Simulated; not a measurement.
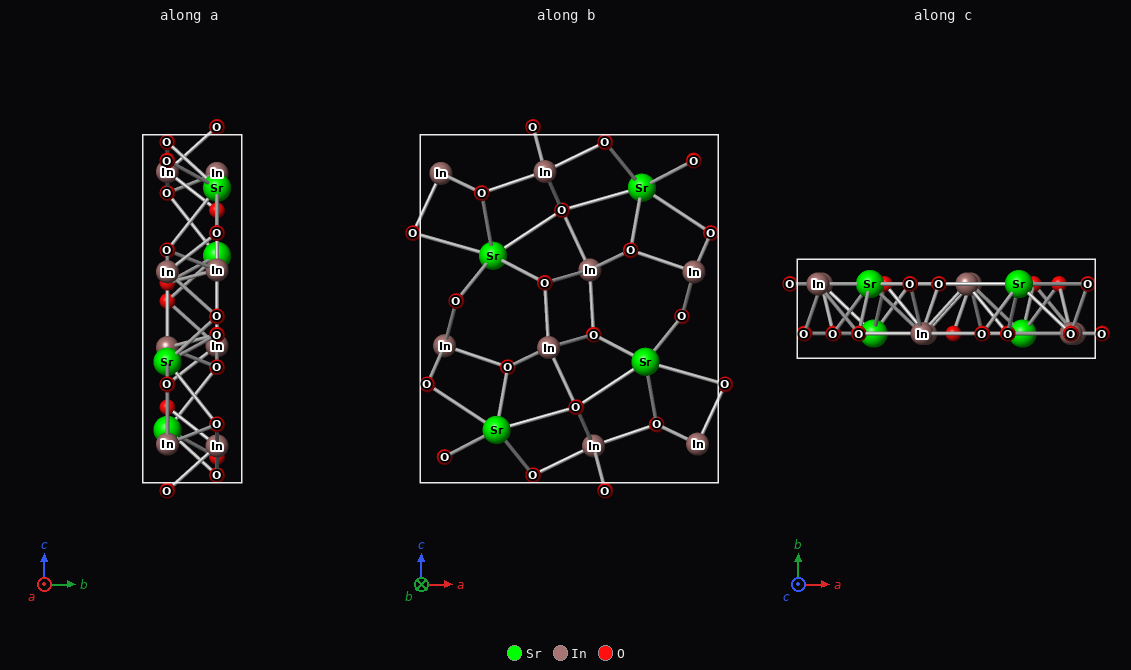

A ball-and-stick rendering, viewed along the a axis, along the b axis and along the c axis. The conventional unit cell is drawn as a box.

Bonds shown: In–O up to 2.70 Å, O–Sr up to 3.32 Å (cut-off distances).

What is the chemical formula?

SrIn2O4. The cell holds 4 Sr, 8 In, 16 O, counting shared atoms by their share.

To which lattice type does it belong?

Primitive orthorhombic.

Does the bonding give isolated units, chains, sheets or a framework?

The bonds build a three-dimensional framework.

Source of the structure: a structure as deposited in the Crystallography Open Database. Earlier steps of the study may have refined or changed the cell and positions. A calculation with the program used it as input.

The PBE single point behind this (28 atoms in its input) took 7.7 min of wall time on 4 threads of Arm Neoverse V1, with a peak memory of 5.4 GiB. The host was shared, and the program was a development build.
